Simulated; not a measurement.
Given this structure:

```
CELL_PARAMETERS angstrom
4.10410 0.00000 0.00000
-2.05205 3.55425 0.00000
0.00000 0.00000 21.87201
ATOMIC_POSITIONS crystal
Tl 0.33333 0.66667 0.16667
Bi 0.00000 0.00000 0.00000
S 0.00000 0.00000 0.26240
S 0.66667 0.33333 0.07093
Tl 0.00000 0.00000 0.50000
Bi 0.66667 0.33333 0.33333
S 0.66667 0.33333 0.59573
S 0.33333 0.66667 0.40427
Tl 0.66667 0.33333 0.83333
Bi 0.33333 0.66667 0.66667
S 0.33333 0.66667 0.92907
S 0.00000 0.00000 0.73760
```

### What does this file describe?

Formula: TlBiS₂. The lattice is rhombohedral (trigonal R) and the space group R-3m (No. 166). The structure is of the kind named α-NaFeO₂ type. Counting shared atoms by their share gives 3 Tl, 3 Bi, 6 S, or 12 atoms. Tl is linked to six S in a distorted octahedral arrangement at 3.16 Å. The neighbours of Bi are six S in an octahedral arrangement at 2.83 Å. S bonds to three Tl and three Bi in a distorted octahedral arrangement (3.16 Å to Tl, 2.83 Å to Bi). The bonds build a three-dimensional framework.

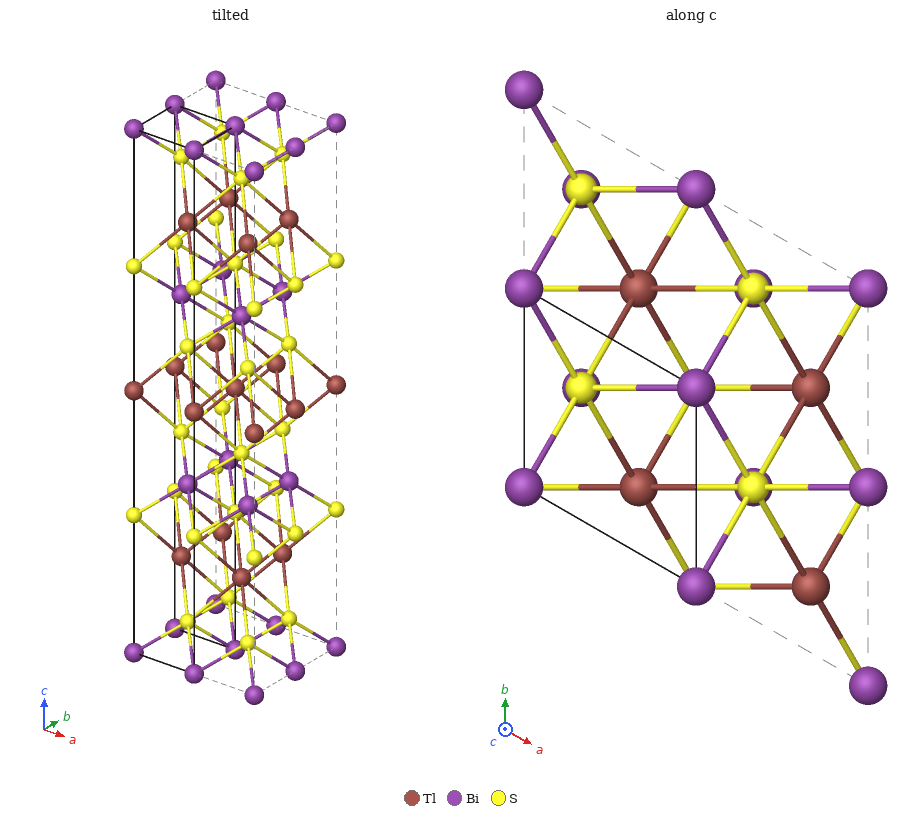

The figure gives a ball-and-stick picture of the atoms, viewed slightly off an axis and along the c axis. One conventional unit cell is drawn solid; the view covers 2×2×1 cells. Colours: thallium brown, bismuth purple, sulfur yellow.

It derives from a measured structure from the Crystallography Open Database. Earlier steps of the study, as a rule a relaxation of our own, may have changed the cell and positions, so they can lie some per cent off the listed ones. The program was used for an electronic-structure calculation on it.

Time and hardware: the run behind this (4 atoms in its input) took 40 s on one thread of Arm Neoverse V2, with a peak memory of 0.54 GiB. Command: `dft run input.yaml --threads 1 --pin off --max-ram 4096MiB --backend cpu --events-out ev --progress --plain --runs-dir out`. The host was shared, so the time is rough. The program was a development build.
